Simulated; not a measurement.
# Ge: geometry relaxation

The run: geometry relaxation of Ge (I4₁/amd, 4 atoms in the cell). Method and program: DFT PBEsol, scalar-relativistic, plane waves, PAW, no spin polarisation.

The structure derives from a Materials Project entry. It belongs to a series of runs on one base structure; here: biaxial strain in the a-b plane, c and atoms relaxed: -2.0 %. Figures and captions count atoms from 1; the log counts them from 0 in places.

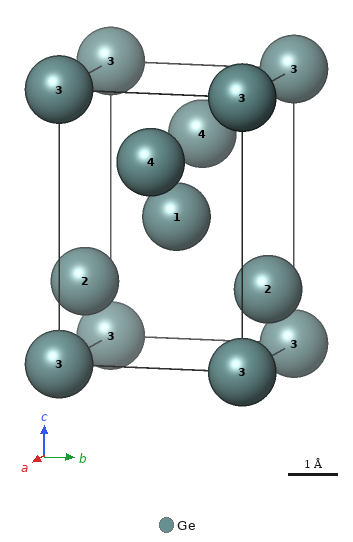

*The input geometry (spheres-only view of the cell of the calculation, seen slightly off an axis; atoms are numbered from 1 in the order of the input). An atom can appear more than once, as a periodic image.*

## Results in brief

- outcome: converged
- space group (tolerance 0.01 Å): I4₁/amd (141)
- electrons treated: 56
- free energy: −17013.9579 eV
- Fermi energy: 8.770 eV
- gap on the k-point mesh: 0.02 eV
- pressure: 1.84 GPa
- final volume: 89.10 Å³
- largest force (length of the vector) at the end: under 0.001 eV/Å
- final cell: a = 3.932 Å, b = 3.932 Å, c = 5.761 Å, α = 90.00°, β = 90.00°, γ = 90.00°
- hardware: 1 thread of Intel Xeon @ 2.50GHz (Skylake/Cascade Lake), 32 GiB of memory available, shared host
- wall time: 1.9 min
- peak memory: 0.75 GiB

## Input file
```yaml
crystal:
  lattice:
    - [2.7806785653, 2.7806785653, 0.0]
    - [-2.7806785653, 2.7806785653, 0.0]
    - [0.0, 0.0, 5.7429524654]
  atoms:
    - { symbol: Ge, position: [0.5, 0.5, 0.5] }
    - { symbol: Ge, position: [0.5, 0.0, 0.25] }
    - { symbol: Ge, position: [0.0, 0.0, 0.0] }
    - { symbol: Ge, position: [0.0, 0.5, 0.75] }
basis:
  ecutwfc: 420
kpoints:
  mp_grid: { grid: [14, 14, 10] }
hamiltonian:
  xc: pbesol
scf:
  occupations: { method: gaussian, width: 0.1 }
output:
  forces: true
  stress: true
  eigenvalues: true
  write_density: true
  write_potential: true
  elf: true
  volumetric_format: npy
relax:
  adjacent_minimum: "off"
  f_tol: 0.008
  max_steps: 40
  cell: { stress_tol: 0.015, fix: [a, b, gamma] }
```

Run as:
```bash
dft run input.yaml --threads 1 --pin off --max-ram 2560MiB --backend cpu --events-out ev --progress --plain --runs-dir out
```

## What the program printed
```
Engine: dft, x86_64-unknown-linux-gnu
Pseudopotentials: kind: paw
Pseudopotential: Ge, paw, valence charge 14, recommended cutoff 420 eV (normal), Ge.paw
Functional definition: PBEsol
  exchange = pbesol_x
  correlation = pbesol_c
Crystal: 4 atoms, lattice volume = 88.811 Å³
Basis set: ecut = 420 eV, 1787 PW (Γ), exchange–correlation on 54×54×80 points (8 copies of the dense FFT grid, shifted against one another)
Bands: 34, of which v1, the nominal top of the filled ones, is band 28 counted from 1 (27 counted from 0)
Symmetry: 32 space group operations
Space group: I41/amd (ITA 141), of the structure as read, at distance tolerance 4.5e-5 Å
k-points: 216 of 1960
Non-local potential: Ge, projectors of the file, l = 0: 2, l = 1: 2, l = 2: 3, l = 3: 1
PAW form: soft (Blöchl's): semilocal exchange-correlation on the pseudo side does not see the compensation charge
PAW frozen core: Ge, regenerated for the run's functional, and the local potential with it (the file was generated under x = pbe(κ = 0.804, μ = 0.2195149727645171), c = pbe(β = 0.06672455060314922))
PAW one-centre angular grid: Ge, 590 points (default); XC on 64 Gauss nodes
Initial density: superposition of atomic densities (neutral atoms: chi_scale 0, normalization atom), corrected by the library's trained network
Initial wavefunctions: pseudopotential atomic-orbital guess
Functional: x = pbesol(κ = 0.804, μ = 0.12345679012345678), c = pbesol(β = 0.046)
SCF iter   1: F=—  HF=-17013.960473 eV  |F-HF|=—  |Δ(HF+E_count)|=         —  Δρ=2.40e-3  dr2=5.60e-3  ethr=1.77e-3  ⟨swp⟩=5.8  Hψ=27786  notcnv=0
preconditioner: auto → Kerker (q_TF=auto, 2.526 Å⁻¹)  [metal: Δε(μ)=0.065 eV  Ē_g=22.610 eV  σ=0.100 eV  W_gap=0.35  n_scr=28 (ndim 8)  ℏωp=29.5 eV  f_vac=0.070  D(μ)=0.07/eV (n_scr^D=0)]
SCF iter   2: F=—  HF=-17013.957485 eV  |F-HF|=—  |Δ(HF+E_count)|=   2.99e-3  Δρ=1.73e-3  dr2=3.18e-3  ethr=1.00e-5  ⟨swp⟩=1.0  Hψ=9128  notcnv=0
SCF iter   3: F=—  HF=-17013.957796 eV  |F-HF|=—  |Δ(HF+E_count)|=   3.11e-4  Δρ=9.72e-4  dr2=4.25e-4  ethr=5.68e-6  ⟨swp⟩=2.0  Hψ=13033  notcnv=0
SCF iter   4: F=—  HF=-17013.957403 eV  |F-HF|=—  |Δ(HF+E_count)|=   3.93e-4  Δρ=2.90e-4  dr2=1.58e-4  ethr=7.59e-7  ⟨swp⟩=2.0  Hψ=13033  notcnv=0
SCF iter   5: F=—  HF=-17013.957437 eV  |F-HF|=—  |Δ(HF+E_count)|=   3.36e-5  Δρ=1.68e-4  dr2=3.15e-5  ethr=2.83e-7  ⟨swp⟩=2.0  Hψ=13029  notcnv=0
SCF iter   6: F=—  HF=-17013.957475 eV  |F-HF|=—  |Δ(HF+E_count)|=   3.86e-5  Δρ=3.73e-5  dr2=1.16e-6  ethr=5.62e-8  ⟨swp⟩=2.0  Hψ=8714  notcnv=0
SCF iter   7: F=-17013.957476 eV  HF=-17013.957476 eV  |F-HF|=1.53e-8  |Δ(HF+E_count)|=   8.98e-7  Δρ=3.93e-6  dr2=1.13e-8  ethr=1.79e-10  ⟨swp⟩=9.0  Hψ=50168  notcnv=0
SCF 1 converged in 7 iterations: F = -17013.957476 eV  dr2 = 1.13e-8
  greatest PAW one-centre occupation: 0.998 electrons in one spin orbital (limit 2), on the Ge atom at site 3 (counted from 0), in its partial waves of l = 2
relax step   1: F+E_penalty+E_count = -17013.95747621 eV  Δ(F+E_penalty+E_count) = +0.000e0 eV  max|allowed force component| = 2.429e-17 eV/Å  Δτ_max = 0.0000 Å  P = +2.084 GPa  Ω = 88.811 Å³  fix = [a, b, gamma]  reactions: a +2.914, b +2.914 GPa  (7 SCF iters, dr2 threshold 1.00e-7 eV, accepted)
Crystal: 4 atoms, lattice volume = 89.097 Å³
Initial density: handed on by an earlier stage of this run
Initial wavefunctions: those handed on with the density
iter 1 solved again at ethr=7.06e-8 eV; its pass at ethr=3.10e-3 eV (dr2=3.95e-5 eV) is discarded
SCF iter   1: F=—  HF=-17013.957793 eV  |F-HF|=—  |Δ(HF+E_count)|=         —  Δρ=2.03e-4  dr2=3.36e-5  ethr=7.06e-8  ⟨swp⟩=3.1  Hψ=39395  notcnv=0
preconditioner: auto → Kerker (q_TF=auto, 2.525 Å⁻¹)  [metal: Δε(μ)=0.022 eV  Ē_g=22.645 eV  σ=0.100 eV  W_gap=0.12  n_scr=28 (ndim 8)  ℏωp=29.4 eV  f_vac=0.054  D(μ)=0.07/eV (n_scr^D=0)]
SCF iter   2: F=—  HF=-17013.957823 eV  |F-HF|=—  |Δ(HF+E_count)|=   2.98e-5  Δρ=1.34e-4  dr2=1.74e-5  ethr=6.00e-8  ⟨swp⟩=1.0  Hψ=7344  notcnv=0
SCF iter   3: F=—  HF=-17013.957822 eV  |F-HF|=—  |Δ(HF+E_count)|=   5.10e-7  Δρ=2.54e-5  dr2=1.07e-6  ethr=3.11e-8  ⟨swp⟩=1.2  Hψ=7389  notcnv=0
SCF iter   4: F=-17013.957822 eV  HF=-17013.957823 eV  |F-HF|=2.40e-7  |Δ(HF+E_count)|=   5.88e-7  Δρ=1.36e-5  dr2=9.31e-8  ethr=7.14e-10  ⟨swp⟩=9.0  Hψ=50541  notcnv=0
SCF 2 converged in 4 iterations: F = -17013.957822 eV  dr2 = 9.31e-8
relax step   2: F+E_penalty+E_count = -17013.95782235 eV  Δ(F+E_penalty+E_count) = -3.461e-4 eV  max|allowed force component| = 3.296e-17 eV/Å  Δτ_max = 0.0000 Å  P = +1.839 GPa  Ω = 89.097 Å³  energy of the carried Pulay correction = -4.318e-5 eV  fix = [a, b, gamma]  reactions: a +2.753, b +2.753 GPa  (4 SCF iters, dr2 threshold 4.00e-7 eV, accepted)
Initial wavefunctions: pseudopotential atomic-orbital guess (no wavefunctions were taken with the density)
iter 1 solved again at ethr=2.78e-7 eV; its pass at ethr=3.10e-3 eV (dr2=1.56e-4 eV) is discarded
SCF iter   1: F=—  HF=-17013.957839 eV  |F-HF|=—  |Δ(HF+E_count)|=         —  Δρ=1.33e-5  dr2=9.31e-8  ethr=2.78e-7  ⟨swp⟩=2.1  Hψ=42590  notcnv=0
eigensolver tolerance schedule: the retry pair's looser diagonalisation over-reported the residual by 1670.93 of it (diagonalisation noise at 0.18 of the residual, at the tolerance the schedule requests for it); recorded, not acted on — ethr = c·dr2/N_el stays at c = 1.0e-1
preconditioner: auto → Kerker (q_TF=auto, 2.525 Å⁻¹)  [metal: Δε(μ)=0.022 eV  Ē_g=22.646 eV  σ=0.100 eV  W_gap=0.12  n_scr=28 (ndim 8)  ℏωp=29.4 eV  f_vac=0.053  D(μ)=0.07/eV (n_scr^D=0)]
SCF iter   2: F=—  HF=-17013.957869 eV  |F-HF|=—  |Δ(HF+E_count)|=   2.97e-5  Δρ=5.78e-6  dr2=3.64e-8  ethr=1.66e-10  ⟨swp⟩=2.1  Hψ=13427  notcnv=0
SCF iter   3: F=—  HF=-17013.957869 eV  |F-HF|=—  |Δ(HF+E_count)|=   1.74e-8  Δρ=4.12e-6  dr2=2.13e-8  ethr=6.50e-11  ⟨swp⟩=1.0  Hψ=7344  notcnv=0
SCF iter   4: F=—  HF=-17013.957869 eV  |F-HF|=—  |Δ(HF+E_count)|=   2.06e-8  Δρ=9.06e-7  dr2=8.48e-10  ethr=3.80e-11  ⟨swp⟩=2.0  Hψ=9080  notcnv=0
SCF iter   5: F=—  HF=-17013.957869 eV  |F-HF|=—  |Δ(HF+E_count)|=  4.73e-11  Δρ=1.20e-7  dr2=1.29e-11  ethr=1.51e-12  ⟨swp⟩=2.0  Hψ=9075  notcnv=0
SCF iter   6: F=-17013.957869 eV  HF=-17013.957869 eV  |F-HF|=3.64e-12  |Δ(HF+E_count)|=  3.64e-12  Δρ=3.20e-8  dr2=7.35e-13  ethr=1.00e-12  ⟨swp⟩=5.0  Hψ=27636  notcnv=0
SCF 3 converged in 6 iterations: F = -17013.957869 eV  dr2 = 7.35e-13
relax step   3: F+E_penalty+E_count = -17013.95786908 eV  Δ(F+E_penalty+E_count) = -4.674e-5 eV  max|allowed force component| = 1.735e-18 eV/Å  Δτ_max = 0.0000 Å  P = +1.839 GPa  Ω = 89.097 Å³  fix = [a, b, gamma]  reactions: a +2.754, b +2.754 GPa  stress off target by 1.13e-2 GPa on what of the cell is left free  SCF on the basis re-selected at this cell (its energy is not comparable with the rows above)  (6 SCF iters)
```

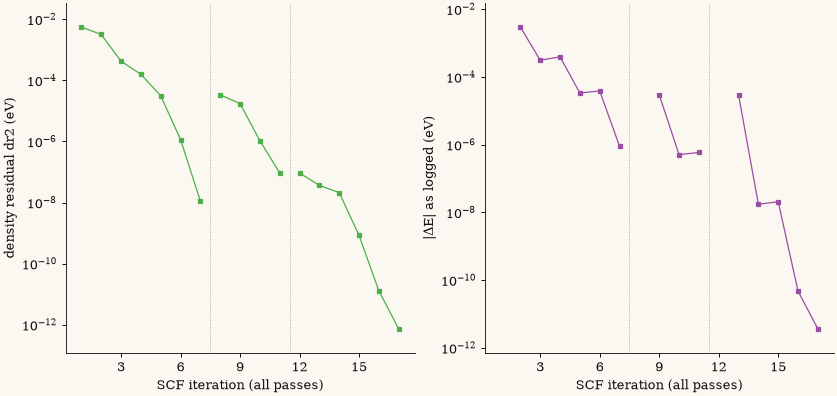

*Convergence of the self-consistent field: density residual dr2 and size of the energy change against the SCF iteration. The dotted lines part the SCF passes of the relaxation: geometry steps, rejected trials and re-solves on a re-selected basis.*

The passes take 7, 4 and 6 iterations.

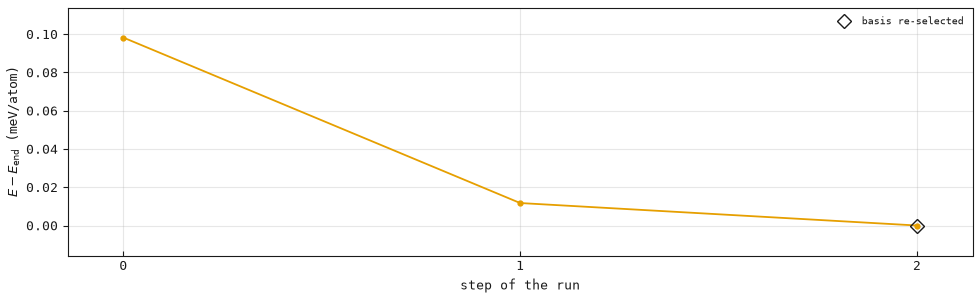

*Progress of the relaxation, step by step (the first geometry is step 0 here and step 1 in the log).*

The atoms keep their places relative to the cell (all moves are under 0.005 Å). The energy falls by 0.1 meV per atom in 1 geometry step. All forces vanish by symmetry, so only the cell relaxes. The pressure goes from 2.08 to 1.84 GPa. A last SCF at the same geometry on a re-selected plane-wave basis shifts the energy by next to nothing (0.0 meV per atom).

```
basis re-selected at this cell: Δ(F+E_penalty+E_count) = -4.674e-5 eV, ΔP = +0.000 GPa vs the last step (what re-selecting the basis moved, of the pressure what is left beyond the Pulay correction that the steps carried, after the strain that the cell walked since its last selection, with what the two solves' SCF thresholds leave and, on support functions, any second-order correction that the steps lacked; it is no measure of the basis error at this ecutwfc). This SCF's stress stands 1.13e-2 GPa from its target on what of the cell is left free (relax.cell.stress_tol is 1.50e-2 GPa) and its largest allowed force component is 1.73e-18 eV/Å (relax.f_tol is 8.00e-3 eV/Å): within both
SCF converged after 6 iterations
Free energy (F): -17013.957869 eV
Harris-Foulkes:  -17013.957869 eV  (|F-HF|=3.64e-12)
Internal energy: -17013.957497 eV  (E = F + TS)
E sigma→0 (E₀):  -17013.957683 eV
Entropy (-TS):   -0.000372 eV (-0.093 meV/atom)
Fermi energy:    8.769720 eV
--- Per-component energies (eV) ---
  E_band       = -594.375585
  E_kinetic    = 447.438532
  E_local      = -9839.565652  (includes V_loc(G=0)·N_el)
  E_nonlocal   = 1681.222303
  E_hartree    = 4315.087930
  E_xc         = -300.520408
  E_vxc        = -259.780645  (∫ρ·V_xc dr)
  E_paw        = -7916.821832  (= ΣΔE_a)
  E_vpaw       = -1253.867275  (= ΣTr[D̂ρ^β])
  E_aug_tail   = 0.001226  (compensation charges beyond the density's cutoff)
  E_ewald      = -5404.471340
  E_core_change = 3.671745  (= ΣΔE_core)
  E_smearing   = -0.000372  (= −TS)
  E_closure    = -0.000000  (closes the sum)
  Σ components = -17013.957869   (vs F -17013.957869, Δ=0.00e0)
--- Forces (eV/Å), atoms counted from 1 ---
  atom   1  Ge     0.00000000    -0.00000000     0.00000000
  atom   2  Ge     0.00000000    -0.00000000     0.00000000
  atom   3  Ge     0.00000000    -0.00000000     0.00000000
  atom   4  Ge     0.00000000    -0.00000000     0.00000000
  max |Σ_I F_I| component: 1.04e-17 eV/Å
--- Stress (GPa, compression-positive) ---
        2.753581      -0.000000       0.000000
       -0.000000       2.753581       0.000000
        0.000000       0.000000       0.011314
  P = ⅓ Tr σ = 1.8395 GPa (18.395 kbar)
--- Band table (eV; the first three rows and the last of 216) ---
  k-point 0: bands = ["-16.2190", "-16.2190", "-16.1801", "-16.1801", "-16.1707", "-16.1416", "-16.1373", "-16.1313", "-16.1313", "-16.0210", "-16.0210", "-15.9509", "-15.9509", "-15.9293", "-15.9148", "-15.9148", "-15.9095", "-15.9007", "-15.8548", "-15.8548", "-4.2603", "-0.4220", "-0.4220", "5.6870", "5.6870", "8.4667", "8.7545", "8.7545", "8.7764", "9.4924", "9.4924", "11.1419", "11.1419", "11.3093"]
  k-point 1: bands = ["-16.2181", "-16.2181", "-16.1812", "-16.1812", "-16.1746", "-16.1485", "-16.1358", "-16.1350", "-16.1116", "-16.0389", "-16.0032", "-15.9713", "-15.9369", "-15.9325", "-15.9131", "-15.9131", "-15.9109", "-15.8963", "-15.8561", "-15.8561", "-4.2203", "-1.1229", "0.3349", "5.7289", "5.7289", "7.6262", "8.5539", "8.5539", "9.3650", "9.6011", "9.7191", "11.1771", "11.3974", "11.3974"]
  k-point 2: bands = ["-16.2157", "-16.2157", "-16.1845", "-16.1845", "-16.1811", "-16.1630", "-16.1315", "-16.1205", "-16.0900", "-16.0564", "-15.9930", "-15.9860", "-15.9533", "-15.9164", "-15.9149", "-15.9084", "-15.9084", "-15.8895", "-15.8600", "-15.8600", "-4.1005", "-1.7622", "1.1415", "5.8542", "5.8542", "6.6514", "8.1111", "8.1111", "9.3355", "10.0427", "10.5017", "10.8579", "12.0034", "12.0034"]
  k-point 215: bands = ["-16.2236", "-16.2236", "-16.2236", "-16.2236", "-16.0695", "-16.0695", "-16.0695", "-16.0695", "-16.0294", "-16.0294", "-16.0294", "-16.0294", "-16.0018", "-16.0018", "-16.0018", "-16.0018", "-15.8529", "-15.8529", "-15.8529", "-15.8529", "-0.1526", "-0.1526", "-0.1526", "-0.1526", "4.6498", "4.6498", "4.6498", "4.6498", "12.6887", "12.6887", "12.6887", "12.6887", "13.0460", "13.0460"]
--- Relaxed structure (2 steps of the walk, 2 accepted, 1 SCFs on fresh bases) ---
  F+E_penalty+E_count = -17013.95786908 eV   max|allowed force component| = 1.735e-18 eV/Å   (the final SCF, on the basis selected at the relaxed cell)
  cell:  # Å, volume = 89.0973 Å³
    - [2.7806785653, 2.7806785653, 0.0]
    - [-2.7806785653, 2.7806785653, 0.0]
    - [0.0, 0.0, 5.761464419055588]
  atoms:
    - { symbol: Ge, position: [0.5, 0.5, 0.5] }
    - { symbol: Ge, position: [0.5, 0.0, 0.25] }
    - { symbol: Ge, position: [-6.763784152494254e-38, 6.763784152494254e-38, 0.0] }
    - { symbol: Ge, position: [0.0, 0.5, 0.75] }
```

## Trajectory as extended XYZ (Å, eV, eV/Å), 3 frames, from step=1 to step=3
```
4
Lattice="2.7807 2.7807 0.0000 -2.7807 2.7807 0.0000 0.0000 0.0000 5.7430" Properties=species:S:1:pos:R:3:forces:R:3 step=1 energy=-17013.95748 pressure_GPa=2.08
Ge    0.0000    2.7807    2.8715    0.0000   0.0000   0.0000
Ge    1.3903    1.3903    1.4357    0.0000   0.0000   0.0000
Ge    0.0000    0.0000    0.0000    0.0000   0.0000   0.0000
Ge   -1.3903    1.3903    4.3072    0.0000   0.0000   0.0000
4
Lattice="2.7807 2.7807 0.0000 -2.7807 2.7807 0.0000 0.0000 0.0000 5.7615" Properties=species:S:1:pos:R:3:forces:R:3 step=2 energy=-17013.95782 pressure_GPa=1.84
Ge    0.0000    2.7807    2.8807    0.0000   0.0000   0.0000
Ge    1.3903    1.3903    1.4404    0.0000   0.0000   0.0000
Ge    0.0000    0.0000    0.0000    0.0000   0.0000   0.0000
Ge   -1.3903    1.3903    4.3211    0.0000   0.0000   0.0000
4
Lattice="2.7807 2.7807 0.0000 -2.7807 2.7807 0.0000 0.0000 0.0000 5.7615" Properties=species:S:1:pos:R:3:forces:R:3 step=3 energy=-17013.95787 pressure_GPa=1.84
Ge    0.0000    2.7807    2.8807    0.0000   0.0000   0.0000
Ge    1.3903    1.3903    1.4404    0.0000   0.0000   0.0000
Ge    0.0000    0.0000    0.0000    0.0000   0.0000   0.0000
Ge   -1.3903    1.3903    4.3211    0.0000   0.0000   0.0000
```

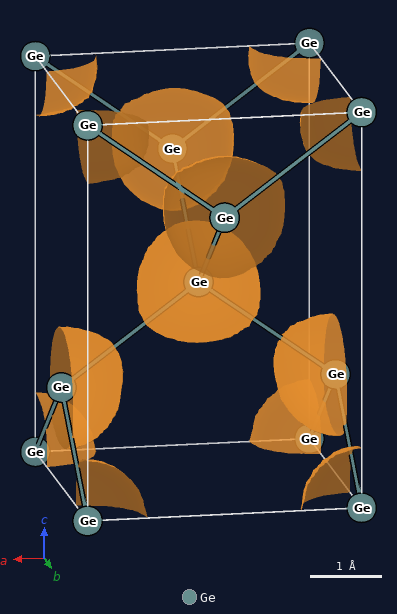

*Isosurface of the valence electron density at 0.6 e/Å³ (orange), seen at an oblique angle. Sticks mark near contacts. The outline is the cell set on symmetry axes.*

At this value the density breaks into separate islands; it holds about 75 % of the electrons treated as valence (semicore included). It is pinched off along the Ge–Ge (2.44 Å) contacts. On the grid the lowest density along these lines, outside the cores, is 0.51 e/Å³ (Ge–Ge, 2.44 Å). The fields are those of the smooth PAW valence density.

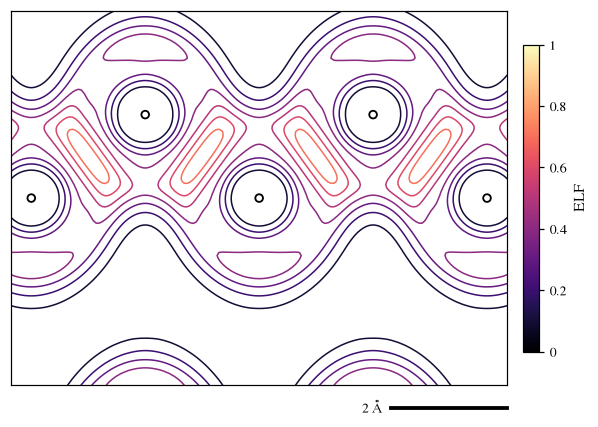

*Electron localisation function on the (010) plane of the conventional cell. Circles mark the nuclei in the plane (Ge).*

Atoms in the plane: Ge. Ge–Ge (2.44 Å): the ELF peaks at about 0.75 between the atoms (localised, shared-pair bonding).
